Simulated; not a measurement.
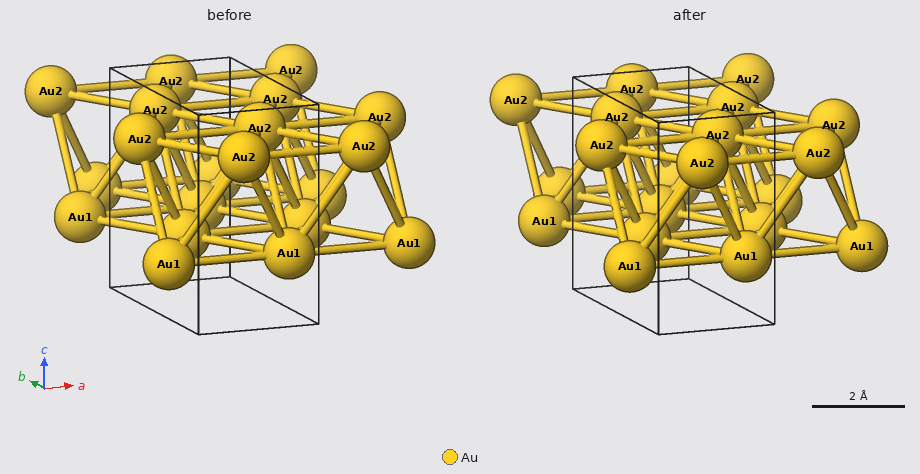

Left: a symmetric starting cell of Au. Right: the same structure after one change, at the same scale. A ball-and-stick model of the conventional cell (2 times the calculation's cell), repeated 2 × 2 × 1 with one cell outlined, seen slightly off an axis. Lengths and directions refer to the drawn axes.

Level of theory: DFT LDA, scalar-relativistic, plane waves, PAW. (plane-wave cutoff 420 eV; k-point mesh 16 × 16 × 10; occupations gaussian; smearing width 0.1 eV; no spin polarisation)

What distinguishes the right structure from the left one?

All lengths are scaled by −3.4 % (volume −9.9 %), the atoms keeping their fractional coordinates. No relaxation follows. The starting cell wasn't computed here and needn't be at equilibrium, so the pressure needn't be due to the change alone.

What does the change do?

The pressure is 9.7 GPa (not all of it need come from the change, since the unchanged cell can be under pressure at this level too). The principal stresses (compression positive) are 12.7 GPa along a, 8.6 GPa along b, 8.0 GPa along c. The largest forces, 0.029 eV/Å, act on Au1 and Au2. Near-neighbour distances before and after: Au–Au 2.974 → 2.872 Å, Au–Au 2.954 → 2.853 Å, Au–Au 2.920 → 2.819 Å, Au–Au 2.823 → 2.726 Å. The space group stays Cmcm (No. 63).

Run time: the LDA single point behind this (2 atoms in its input) took 30 s of wall time on one thread (processor not recorded). Launch command: `dft run input.yaml --threads 1 --pin off --max-ram 1331MiB --backend cpu --events-out ev --progress --plain --runs-dir out`. The program was a development build.
